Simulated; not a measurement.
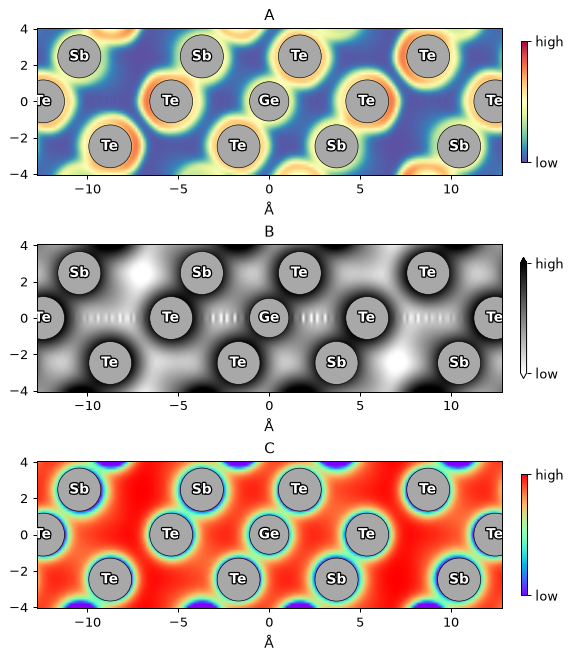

GeSb₄Te₇: 3 fields on the (110) plane of the conventional cell, with unlabelled colour scales. Grey discs cover the atomic cores.

Space group P-3m1; a structure from a database of computed crystals, not necessarily the ambient phase.

Theory: DFT r2SCAN, scalar-relativistic, plane waves, PAW.

Question: Match the panels to the quantities (electron localisation function, electrostatic potential energy of an electron and valence pseudo-density).

Answer: Panel A: electron localisation function. Panel B: valence pseudo-density. Panel C: electrostatic potential energy of an electron (low next to the atoms, rising into the space between them). From the grid: Ge–Te (2.99 Å): the density is about 0.26 e/Å³ at the midpoint; the ELF peaks at about 0.65 in the valence shell of Te, 1.3 Å from its nucleus, and is about 0.55 at the midpoint. Sb–Te (3.00 Å): ρ is about 0.32 e/Å³ halfway; the ELF peaks at about 0.70 in the valence shell of Te, 1.3 Å from its nucleus, and is about 0.65 at the midpoint.

Timing: a run of the r2SCAN cell relaxation behind this (12 atoms in its input) needed 3.8 min of wall time on 2 threads of AMD EPYC 7R43 (Zen 3), with a peak memory of 2 GiB. The host was shared with other jobs. The program was a development build.
